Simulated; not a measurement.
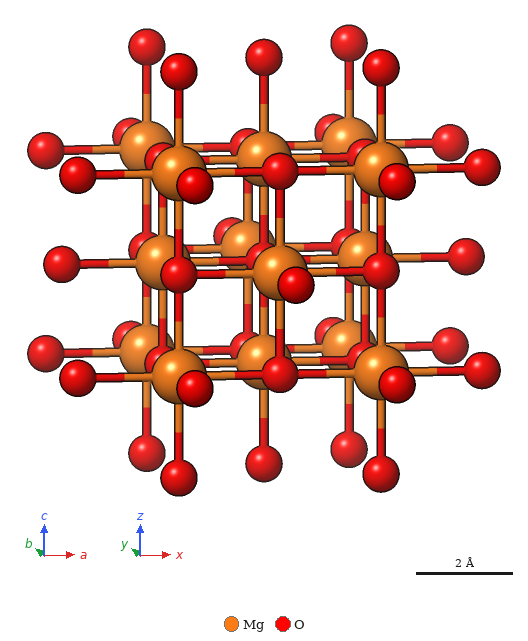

A crystal of MgO (Fm-3m): the cell is strained along x alone, with the atoms kept at their fractional coordinates. x, y and z are the Cartesian axes of the input. The picture shows the reference cell. A ball-and-stick model of the conventional cell (4 times the calculation's cell), seen along the b axis, with a slight tilt. Lengths and directions refer to the drawn axes.

These are results of DFT PBEsol, scalar-relativistic, plane waves, PAW, not measurements. Set-up: plane-wave cutoff 420 eV; k-point mesh 10 × 10 × 10; occupations gaussian; smearing width 0.05 eV; no spin polarisation. Energies (free energies at the smearing named) are counted from the cell as listed in its source, which wasn't relaxed.

```
Mg O
1.0
     0.00000    2.13515    2.13515
     2.13515    0.00000    2.13515
     2.13515    2.13515    0.00000
Mg O
1 1
Direct
  0.00000 0.00000 0.00000
  0.50000 0.50000 0.50000
```

### What energies does the calculation give (the strain: −0.0600, −0.0450, −0.0300, −0.0150, 0.0000, 0.0150, 0.0300, 0.0450, 0.0525, 0.0600)?

| strain | E − E(ref) (meV/atom) |
| --- | --- |
| −0.0600 | 13.4 |
| −0.0450 | 2.3 |
| −0.0300 | −3.0 |
| −0.0150 | −3.5 |
| 0.0000 | 0.0 |
| 0.0150 | 6.8 |
| 0.0300 | 16.2 |
| 0.0450 | 27.8 |
| 0.0525 | 34.3 |
| 0.0600 | 41.2 |

Of the computed points the lowest is at the strain −0.015, −3.5 meV/atom. The end points stand at 13.4 meV/atom (−0.06) and 41.2 meV/atom (0.06). The unrelaxed reference is under a pressure of −5.8 GPa, which tilts the curve. The distortion takes the space group from Fm-3m to I4/mmm. At the strain −0.06 the cell of the drawing goes a 4.270 → 4.014 Å.

The computed profile:

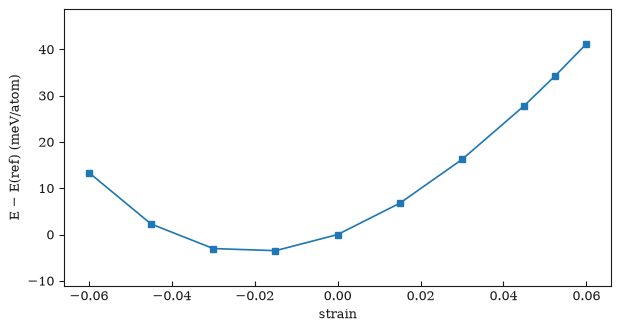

Time and hardware: 10 of the runs behind this (PBEsol single point; inputs of 2 atoms) needed 1.1 to 1.7 s of wall time each (median 1.3 s), on one thread of Arm Neoverse V2. Launch command: `dft run input.yaml --threads 1 --pin off --max-ram 2560MiB --backend cpu --events-out ev --progress --plain --runs-dir out`. The hosts were shared with other jobs. The program was a development build.
